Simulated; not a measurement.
**Geometry relaxation, with input and output: MoS₂ (part 2 of 3)**

MoS₂ (slab, 9 atoms in the cell); DFT PBEsol, scalar-relativistic, plane waves, PAW, no spin polarisation; cutoff 420 eV, 10×5×1 k-mesh, Gaussian smearing of 0.1 eV. The structure derives from an entry of the Crystallography Open Database. The input holds or restrains some coordinates. It belongs to a series of runs on one base structure; here: clean slab, lower half held.

Geometry of the input (Å; fractional positions):
```
3.1204  0.0000  0.0000
-1.5602  6.1523  0.0000
0.0000  0.0000  23.6598
S  0.8927  0.7854  0.3593
Mo 0.5322  0.0643  0.3870
S  0.1716  0.3432  0.4148
S  0.4249  0.8498  0.4722
Mo 0.0643  0.1286  0.5000
S  0.7037  0.4075  0.5278
S  0.9570  0.9141  0.5852
Mo 0.5965  0.1929  0.6130
S  0.2359  0.4718  0.6407
```

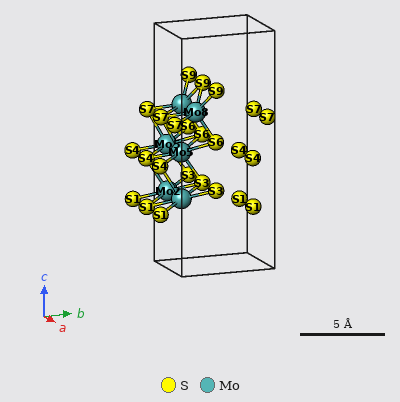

Fig. 1: The geometry at step 7 of the log (ball-and-stick view of the 2 × 1 repeat of the cell, with the vacuum cut short, seen slightly off an axis; bonded neighbours outside the cell are drawn too; atoms are numbered from 1 in the order of the input).

### The program's output, continued
```
SCF iter   1: F=—  HF=-20006.322694 eV  |F-HF|=—  |Δ(HF+E_count)|=         —  Δρ=5.05e-3  dr2=4.40e-1  ethr=8.38e-4  p=-0.069 e·Å  D=-2.75e-2 V/Å  ΔV_dip=0.65 eV  dr2_dipole=7.30e-2  V_vac-E_F(+/−)=5.52/4.87 eV  ⟨swp⟩=4.9  Hψ=3022  notcnv=0  defer=31
efield: sawtooth ramp at fractional position 0.9800 (handed on by an earlier solve), width 0.0400; the density the first Hamiltonian is built on has a dipole p = -0.069 e·Å; the dipole correction subtracts the counter field D = -2.75e-2 V/Å, which shifts the + side's vacuum level by +0.65 eV against the − side's; the planar-averaged density in the ramp window peaks in size at 2.0e-7 e/Å³
preconditioner: auto → LDOS  [metal: Δε(μ)=0.048 eV  Ē_g=7.100 eV  σ=0.100 eV  W_gap=0.25  n_scr=40 (ndim 8)  ℏωp=12.8 eV  f_vac=0.591  D(μ)=3.83/eV (n_scr^D=18)  β→1.0]
SCF iter   2: F=—  HF=-20006.321690 eV  |F-HF|=—  |Δ(HF+E_count)|=   1.00e-3  Δρ=3.26e-3  dr2=2.68e-1  ethr=5.65e-4  p=-0.079 e·Å  D=-3.16e-2 V/Å  ΔV_dip=0.75 eV  dr2_dipole=1.31e-2  V_vac-E_F(+/−)=5.69/4.94 eV  ⟨swp⟩=2.3  Hψ=2138  notcnv=0  defer=26
SCF iter   3: F=—  HF=-20006.294502 eV  |F-HF|=—  |Δ(HF+E_count)|=   2.72e-2  Δρ=1.07e-3  dr2=2.09e-2  ethr=3.44e-4  p=-0.061 e·Å  D=-2.43e-2 V/Å  ΔV_dip=0.57 eV  dr2_dipole=2.06e-4  V_vac-E_F(+/−)=5.49/4.91 eV  ⟨swp⟩=2.0  Hψ=1969  notcnv=0  defer=26
SCF iter   4: F=—  HF=-20006.291152 eV  |F-HF|=—  |Δ(HF+E_count)|=   3.35e-3  Δρ=2.07e-4  dr2=4.02e-4  ethr=2.68e-5  p=-0.066 e·Å  D=-2.61e-2 V/Å  ΔV_dip=0.62 eV  dr2_dipole=7.33e-5  V_vac-E_F(+/−)=5.53/4.91 eV  ⟨swp⟩=2.0  Hψ=1823  notcnv=0  defer=26
SCF iter   5: F=-20006.291113 eV  HF=-20006.291133 eV  |F-HF|=2.00e-5  |Δ(HF+E_count)|=   1.84e-5  Δρ=7.01e-5  dr2=4.34e-5  ethr=1.28e-7  p=-0.065 e·Å  D=-2.58e-2 V/Å  ΔV_dip=0.61 eV  dr2_dipole=2.95e-6  V_vac-E_F(+/−)=5.52/4.91 eV  ⟨swp⟩=20.4  Hψ=14522  notcnv=0
SCF 5 converged in 5 iterations: F = -20006.291113 eV  dr2 = 4.34e-5
relax step   5: F+E_penalty+E_count = -20006.29111343 eV  Δ(F+E_penalty+E_count) = -7.787e-2 eV  max|allowed force component| = 2.767e-1 eV/Å  Δτ_max = 0.1958 Å  (5 SCF iters, dr2 threshold 1.00e-4 eV, accepted)
iter 1 solved again at ethr=1.81e-4 eV; its pass at ethr=3.10e-3 eV (dr2=1.41e-1 eV) is discarded
SCF iter   1: F=—  HF=-20006.330195 eV  |F-HF|=—  |Δ(HF+E_count)|=         —  Δρ=3.48e-3  dr2=1.29e-1  ethr=1.81e-4  p=-0.065 e·Å  D=-2.58e-2 V/Å  ΔV_dip=0.61 eV  dr2_dipole=1.28e-2  V_vac-E_F(+/−)=5.57/4.96 eV  ⟨swp⟩=1.7  Hψ=4157  notcnv=0  defer=27
efield: sawtooth ramp at fractional position 0.9800 (handed on by an earlier solve), width 0.0400; the density the first Hamiltonian is built on has a dipole p = -0.065 e·Å; the dipole correction subtracts the counter field D = -2.58e-2 V/Å, which shifts the + side's vacuum level by +0.61 eV against the − side's; the planar-averaged density in the ramp window peaks in size at 6.4e-7 e/Å³
preconditioner: auto → LDOS  [metal: Δε(μ)=0.037 eV  Ē_g=7.112 eV  σ=0.100 eV  W_gap=0.20  n_scr=40 (ndim 8)  ℏωp=12.8 eV  f_vac=0.589  D(μ)=4.51/eV (n_scr^D=24)  β→1.0]
SCF iter   2: F=—  HF=-20006.326696 eV  |F-HF|=—  |Δ(HF+E_count)|=   3.50e-3  Δρ=2.31e-3  dr2=7.98e-2  ethr=1.65e-4  p=-0.063 e·Å  D=-2.53e-2 V/Å  ΔV_dip=0.60 eV  dr2_dipole=5.11e-3  V_vac-E_F(+/−)=5.59/5.00 eV  ⟨swp⟩=2.1  Hψ=2009  notcnv=0  defer=27
SCF iter   3: F=—  HF=-20006.314910 eV  |F-HF|=—  |Δ(HF+E_count)|=   1.18e-2  Δρ=6.92e-4  dr2=5.96e-3  ethr=1.02e-4  p=-0.061 e·Å  D=-2.45e-2 V/Å  ΔV_dip=0.58 eV  dr2_dipole=3.29e-4  V_vac-E_F(+/−)=5.56/4.98 eV  ⟨swp⟩=2.0  Hψ=1816  notcnv=0  defer=27
SCF iter   4: F=—  HF=-20006.313670 eV  |F-HF|=—  |Δ(HF+E_count)|=   1.24e-3  Δρ=1.38e-4  dr2=1.64e-4  ethr=7.65e-6  p=-0.061 e·Å  D=-2.45e-2 V/Å  ΔV_dip=0.58 eV  dr2_dipole=6.54e-10  V_vac-E_F(+/−)=5.56/4.98 eV  ⟨swp⟩=2.2  Hψ=1874  notcnv=0  defer=27
SCF iter   5: F=-20006.313673 eV  HF=-20006.313667 eV  |F-HF|=5.96e-6  |Δ(HF+E_count)|=   2.92e-6  Δρ=4.14e-5  dr2=7.33e-6  ethr=1.54e-8  p=-0.062 e·Å  D=-2.46e-2 V/Å  ΔV_dip=0.58 eV  dr2_dipole=3.60e-11  V_vac-E_F(+/−)=5.56/4.98 eV  ⟨swp⟩=19.9  Hψ=14004  notcnv=0
SCF 6 converged in 5 iterations: F = -20006.313673 eV  dr2 = 7.33e-6
relax step   6: F+E_penalty+E_count = -20006.31367295 eV  Δ(F+E_penalty+E_count) = -2.256e-2 eV  max|allowed force component| = 1.392e-1 eV/Å  Δτ_max = 0.1929 Å  (5 SCF iters, dr2 threshold 1.20e-5 eV, accepted)
SCF iter   1: F=—  HF=-20006.328642 eV  |F-HF|=—  |Δ(HF+E_count)|=         —  Δρ=3.64e-3  dr2=6.15e-2  ethr=1.31e-3  p=-0.062 e·Å  D=-2.46e-2 V/Å  ΔV_dip=0.58 eV  dr2_dipole=9.40e-3  V_vac-E_F(+/−)=5.56/4.97 eV  ⟨swp⟩=4.3  Hψ=2888  notcnv=0  defer=29
efield: sawtooth ramp at fractional position 0.9800 (handed on by an earlier solve), width 0.0400; the density the first Hamiltonian is built on has a dipole p = -0.062 e·Å; the dipole correction subtracts the counter field D = -2.46e-2 V/Å, which shifts the + side's vacuum level by +0.58 eV against the − side's; the planar-averaged density in the ramp window peaks in size at 6.9e-7 e/Å³
preconditioner: auto → LDOS  [metal: Δε(μ)=0.036 eV  Ē_g=7.110 eV  σ=0.100 eV  W_gap=0.20  n_scr=40 (ndim 8)  ℏωp=12.8 eV  f_vac=0.588  D(μ)=4.79/eV (n_scr^D=24)  β→1.0]
SCF iter   2: F=—  HF=-20006.321320 eV  |F-HF|=—  |Δ(HF+E_count)|=   7.32e-3  Δρ=1.52e-3  dr2=1.73e-2  ethr=7.88e-5  p=-0.071 e·Å  D=-2.84e-2 V/Å  ΔV_dip=0.67 eV  dr2_dipole=1.61e-6  V_vac-E_F(+/−)=5.63/4.96 eV  ⟨swp⟩=3.0  Hψ=2453  notcnv=0  defer=29
SCF iter   3: F=—  HF=-20006.317264 eV  |F-HF|=—  |Δ(HF+E_count)|=   4.06e-3  Δρ=6.24e-4  dr2=4.48e-3  ethr=2.22e-5  p=-0.068 e·Å  D=-2.73e-2 V/Å  ΔV_dip=0.65 eV  dr2_dipole=2.20e-8  V_vac-E_F(+/−)=5.60/4.96 eV  ⟨swp⟩=2.0  Hψ=1819  notcnv=0  defer=29
SCF iter   4: F=—  HF=-20006.316330 eV  |F-HF|=—  |Δ(HF+E_count)|=   9.34e-4  Δρ=1.47e-4  dr2=2.70e-4  ethr=5.74e-6  p=-0.067 e·Å  D=-2.68e-2 V/Å  ΔV_dip=0.63 eV  dr2_dipole=7.15e-5  V_vac-E_F(+/−)=5.59/4.96 eV  ⟨swp⟩=2.0  Hψ=1766  notcnv=0  defer=29
SCF iter   5: F=—  HF=-20006.316203 eV  |F-HF|=—  |Δ(HF+E_count)|=   1.26e-4  Δρ=5.05e-5  dr2=3.85e-5  ethr=3.46e-7  p=-0.068 e·Å  D=-2.71e-2 V/Å  ΔV_dip=0.64 eV  dr2_dipole=7.90e-6  V_vac-E_F(+/−)=5.60/4.95 eV  ⟨swp⟩=2.0  Hψ=1840  notcnv=0  defer=29
SCF iter   6: F=—  HF=-20006.316209 eV  |F-HF|=—  |Δ(HF+E_count)|=   5.37e-6  Δρ=1.66e-5  dr2=3.74e-6  ethr=4.94e-8  p=-0.068 e·Å  D=-2.70e-2 V/Å  ΔV_dip=0.64 eV  dr2_dipole=1.15e-6  V_vac-E_F(+/−)=5.59/4.95 eV  ⟨swp⟩=1.9  Hψ=1638  notcnv=0  defer=29
SCF iter   7: F=-20006.316210 eV  HF=-20006.316210 eV  |F-HF|=2.79e-7  |Δ(HF+E_count)|=   1.34e-6  Δρ=5.70e-6  dr2=1.97e-7  ethr=3.89e-9  p=-0.068 e·Å  D=-2.71e-2 V/Å  ΔV_dip=0.64 eV  dr2_dipole=1.35e-8  V_vac-E_F(+/−)=5.60/4.95 eV  ⟨swp⟩=19.8  Hψ=11863  notcnv=0
SCF 7 converged in 7 iterations: F = -20006.316210 eV  dr2 = 1.97e-7
relax step   7: F+E_penalty+E_count = -20006.31621044 eV  Δ(F+E_penalty+E_count) = -2.537e-3 eV  max|allowed force component| = 1.847e-1 eV/Å  Δτ_max = 0.1483 Å  (7 SCF iters, dr2 threshold 3.03e-6 eV, accepted)
SCF iter   1: F=—  HF=-20006.319774 eV  |F-HF|=—  |Δ(HF+E_count)|=         —  Δρ=1.18e-3  dr2=8.91e-3  ethr=4.00e-5  p=-0.068 e·Å  D=-2.71e-2 V/Å  ΔV_dip=0.64 eV  dr2_dipole=1.46e-3  V_vac-E_F(+/−)=5.60/4.96 eV  ⟨swp⟩=2.6  Hψ=3080  notcnv=0  defer=28
efield: sawtooth ramp at fractional position 0.9800 (handed on by an earlier solve), width 0.0400; the density the first Hamiltonian is built on has a dipole p = -0.068 e·Å; the dipole correction subtracts the counter field D = -2.71e-2 V/Å, which shifts the + side's vacuum level by +0.64 eV against the − side's; the planar-averaged density in the ramp window peaks in size at 5.4e-7 e/Å³
preconditioner: auto → LDOS  [metal: Δε(μ)=0.035 eV  Ē_g=7.106 eV  σ=0.100 eV  W_gap=0.19  n_scr=40 (ndim 8)  ℏωp=12.8 eV  f_vac=0.588  D(μ)=4.82/eV (n_scr^D=24)  β→1.0]
SCF iter   2: F=—  HF=-20006.319219 eV  |F-HF|=—  |Δ(HF+E_count)|=   5.55e-4  Δρ=6.31e-4  dr2=4.25e-3  ethr=1.14e-5  p=-0.064 e·Å  D=-2.54e-2 V/Å  ΔV_dip=0.60 eV  dr2_dipole=5.90e-4  V_vac-E_F(+/−)=5.57/4.97 eV  ⟨swp⟩=2.0  Hψ=2332  notcnv=0  defer=29
SCF iter   3: F=—  HF=-20006.318434 eV  |F-HF|=—  |Δ(HF+E_count)|=   7.85e-4  Δρ=1.89e-4  dr2=4.18e-4  ethr=5.45e-6  p=-0.066 e·Å  D=-2.64e-2 V/Å  ΔV_dip=0.62 eV  dr2_dipole=5.35e-5  V_vac-E_F(+/−)=5.59/4.97 eV  ⟨swp⟩=2.0  Hψ=2066  notcnv=0  defer=29
SCF iter   4: F=—  HF=-20006.318363 eV  |F-HF|=—  |Δ(HF+E_count)|=   7.07e-5  Δρ=3.62e-5  dr2=8.80e-6  ethr=5.36e-7  p=-0.066 e·Å  D=-2.62e-2 V/Å  ΔV_dip=0.62 eV  dr2_dipole=1.56e-7  V_vac-E_F(+/−)=5.58/4.96 eV  ⟨swp⟩=2.1  Hψ=1828  notcnv=0  defer=29
SCF iter   5: F=-20006.318362 eV  HF=-20006.318362 eV  |F-HF|=4.90e-8  |Δ(HF+E_count)|=   6.54e-7  Δρ=1.10e-5  dr2=7.66e-7  ethr=1.11e-8  p=-0.066 e·Å  D=-2.62e-2 V/Å  ΔV_dip=0.62 eV  dr2_dipole=3.45e-9  V_vac-E_F(+/−)=5.58/4.97 eV  ⟨swp⟩=18.7  Hψ=12675  notcnv=0
SCF 8 converged in 5 iterations: F = -20006.318362 eV  dr2 = 7.66e-7
relax step   8: F+E_penalty+E_count = -20006.31836233 eV  Δ(F+E_penalty+E_count) = -2.152e-3 eV  max|allowed force component| = 5.093e-2 eV/Å  Δτ_max = 0.0247 Å  (5 SCF iters, dr2 threshold 8.63e-6 eV, accepted)
SCF iter   1: F=—  HF=-20006.319005 eV  |F-HF|=—  |Δ(HF+E_count)|=         —  Δρ=5.50e-4  dr2=1.69e-3  ethr=2.72e-5  p=-0.066 e·Å  D=-2.62e-2 V/Å  ΔV_dip=0.62 eV  dr2_dipole=2.31e-4  V_vac-E_F(+/−)=5.59/4.97 eV  ⟨swp⟩=2.2  Hψ=2494  notcnv=0  defer=15
efield: sawtooth ramp at fractional position 0.9800 (handed on by an earlier solve), width 0.0400; the density the first Hamiltonian is built on has a dipole p = -0.066 e·Å; the dipole correction subtracts the counter field D = -2.62e-2 V/Å, which shifts the + side's vacuum level by +0.62 eV against the − side's; the planar-averaged density in the ramp window peaks in size at 5.3e-7 e/Å³
preconditioner: auto → LDOS  [metal: Δε(μ)=0.043 eV  Ē_g=7.110 eV  σ=0.100 eV  W_gap=0.24  n_scr=40 (ndim 8)  ℏωp=12.8 eV  f_vac=0.588  D(μ)=4.71/eV (n_scr^D=24)  β→1.0]
SCF iter   2: F=—  HF=-20006.318835 eV  |F-HF|=—  |Δ(HF+E_count)|=   1.70e-4  Δρ=2.32e-4  dr2=3.51e-4  ethr=2.17e-6  p=-0.065 e·Å  D=-2.61e-2 V/Å  ΔV_dip=0.62 eV  dr2_dipole=4.22e-6  V_vac-E_F(+/−)=5.59/4.97 eV  ⟨swp⟩=2.0  Hψ=2324  notcnv=0  defer=16
SCF iter   3: F=—  HF=-20006.318776 eV  |F-HF|=—  |Δ(HF+E_count)|=   5.90e-5  Δρ=1.06e-4  dr2=1.09e-4  ethr=4.50e-7  p=-0.065 e·Å  D=-2.59e-2 V/Å  ΔV_dip=0.61 eV  dr2_dipole=1.41e-6  V_vac-E_F(+/−)=5.58/4.97 eV  ⟨swp⟩=2.0  Hψ=2113  notcnv=0  defer=16
SCF iter   4: F=—  HF=-20006.318755 eV  |F-HF|=—  |Δ(HF+E_count)|=   2.15e-5  Δρ=2.50e-5  dr2=7.58e-6  ethr=1.39e-7  p=-0.065 e·Å  D=-2.60e-2 V/Å  ΔV_dip=0.62 eV  dr2_dipole=1.11e-6  V_vac-E_F(+/−)=5.59/4.97 eV  ⟨swp⟩=2.0  Hψ=1616  notcnv=0  defer=16
SCF iter   5: F=—  HF=-20006.318679 eV  |F-HF|=—  |Δ(HF+E_count)|=   7.60e-5  Δρ=9.35e-6  dr2=1.40e-6  ethr=9.72e-9  p=-0.065 e·Å  D=-2.60e-2 V/Å  ΔV_dip=0.61 eV  dr2_dipole=1.89e-7  V_vac-E_F(+/−)=5.58/4.97 eV  ⟨swp⟩=2.0  Hψ=2037  notcnv=0  defer=16
SCF iter   6: F=—  HF=-20006.318679 eV  |F-HF|=—  |Δ(HF+E_count)|=   3.90e-7  Δρ=3.49e-6  dr2=1.25e-7  ethr=1.80e-9  p=-0.065 e·Å  D=-2.60e-2 V/Å  ΔV_dip=0.61 eV  dr2_dipole=1.57e-8  V_vac-E_F(+/−)=5.58/4.97 eV  ⟨swp⟩=2.2  Hψ=1664  notcnv=0  defer=16
SCF iter   7: F=-20006.318679 eV  HF=-20006.318679 eV  |F-HF|=1.88e-8  |Δ(HF+E_count)|=   1.02e-7  Δρ=1.07e-6  dr2=7.26e-9  ethr=1.28e-10  p=-0.065 e·Å  D=-2.60e-2 V/Å  ΔV_dip=0.61 eV  dr2_dipole=1.58e-9  V_vac-E_F(+/−)=5.58/4.97 eV  ⟨swp⟩=16.1  Hψ=10103  notcnv=0
SCF 9 converged in 7 iterations: F = -20006.318679 eV  dr2 = 7.26e-9
relax step   9: F+E_penalty+E_count = -20006.31867920 eV  Δ(F+E_penalty+E_count) = -3.169e-4 eV  max|allowed force component| = 7.282e-3 eV/Å  Δτ_max = 0.0111 Å  (7 SCF iters, accepted)
```

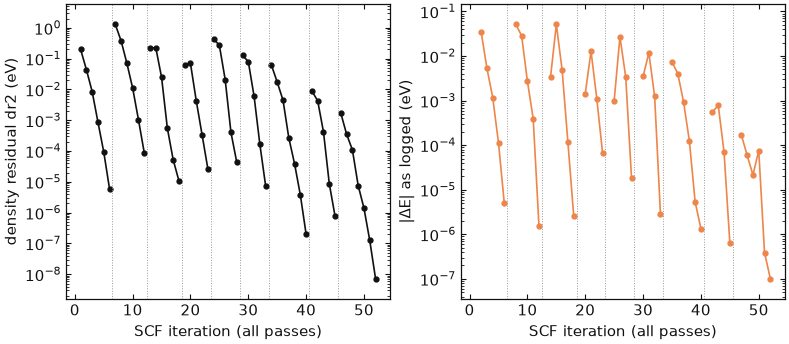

Fig. 2: Convergence of the self-consistent field: density residual dr2 and size of the energy change against the SCF iteration. The dotted lines part the SCF passes of the relaxation: geometry steps, rejected trials and re-solves on a re-selected basis. The 9 passes take 5 to 7 iterations each, 52 in all.

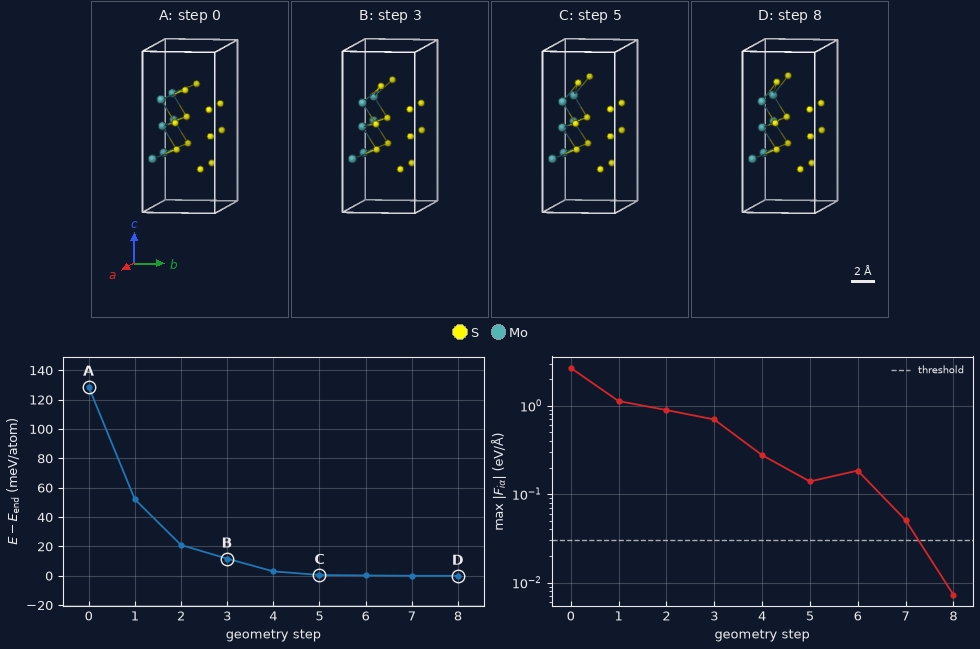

Fig. 3: Frames of the restrained relaxation (ball-and-stick view of the 2 × 1 repeat of the cell, with the vacuum cut short, seen slightly off an axis) above the curves, on which the letters mark them (the first geometry is step 0 here and step 1 in the log).

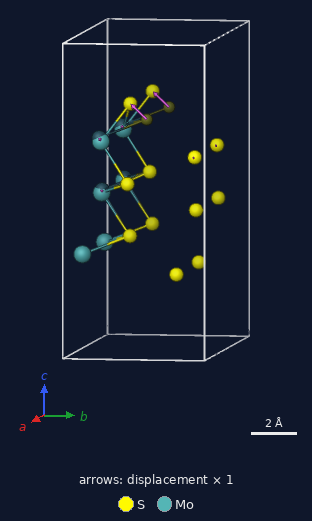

Fig. 4: Start (faint) and end (solid) with the displacements as pink arrows, at true length (ball-and-stick view of the 2 × 1 repeat of the cell, with the vacuum cut short, seen slightly off an axis). The atom that moves furthest is S9 (1.03 Å). By element the largest moves are S 1.03 Å, Mo 0.18 Å. The cell doesn't change. Among the contacts that change: S6–Mo8 2.410 → 2.247 Å, S3–Mo5 2.410 → 2.310 Å, Mo5–S7 2.410 → 2.510 Å, Mo8–S9 2.410 → 2.328 Å. Among the angles that change: S7–Mo8–S9 180.0° → 146.6°, S6–Mo8–S9 80.7° → 109.1°, S7–Mo8–S9 99.3° → 87.2°. Over 8 geometry steps the energy falls by 129 meV per atom. The largest force component left free by the constraints goes from 2.7 to 0.0073 eV/Å. (Atoms are counted from 1 in the order of the input.)

Time and hardware: a run of the PBEsol relaxation behind this (9 atoms in its input) took 3.7 min of wall time on 2 threads of Intel Xeon Platinum 8488C (Sapphire Rapids), with a peak memory of 0.92 GiB. Command: `dft run input.yaml --threads 2 --pin off --max-ram 5120MiB --backend cpu --events-out ev --progress --plain --runs-dir out`. The host was shared with other jobs. The program was a development build.
